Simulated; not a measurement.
The structure in question:

```xyz
6
Lattice="5.2872 0.0000 0.0000 -2.6436 4.5789 0.0000 0.0000 0.0000 7.6626" Properties=species:S:1:pos:R:3 pbc="T T T"
In    0.0000    0.0000    0.0000
Sb    2.6436    1.5263    6.3855
In    2.6436    1.5263    2.5542
Sb    0.0000    3.0526    1.2771
In    0.0000    3.0526    5.1084
Sb    2.6436    4.5789    3.8313
```

Describe what this structure looks like.

The formula is InSb. The lattice is rhombohedral (trigonal R) and the space group R-3m (No. 166). Counting shared atoms by their share gives 3 In, 3 Sb, or 6 atoms. Each In atom has six Sb at 3.31 Å around it. About every Sb there are six In at 3.31 Å. The bonds build a three-dimensional framework.

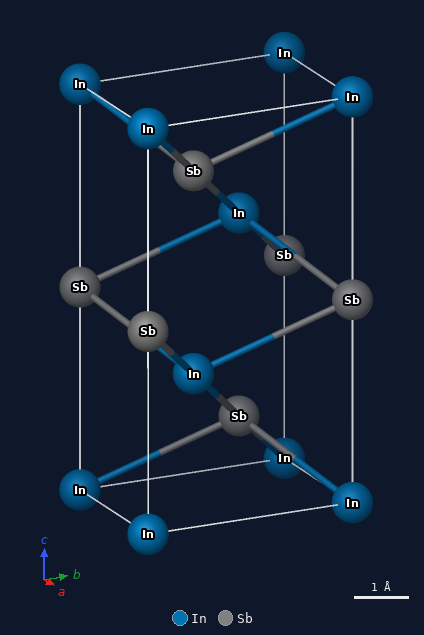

We look at a ball-and-stick model of the crystal slightly off an axis. The conventional unit cell is drawn as a box. Colours: indium blue, antimony grey.

The structure comes from a structure listed in the Materials Project. The cell was then strained or its atoms displaced on purpose. It was the input of a calculation with the program.

Cost: the PBE single point behind this (2 atoms in its input) needed 12 s on one thread (processor not recorded). The command was `dft run input.yaml --threads 1 --pin off --max-ram 1331MiB --backend cpu --events-out ev --progress --plain --runs-dir out`. The program was a development build.
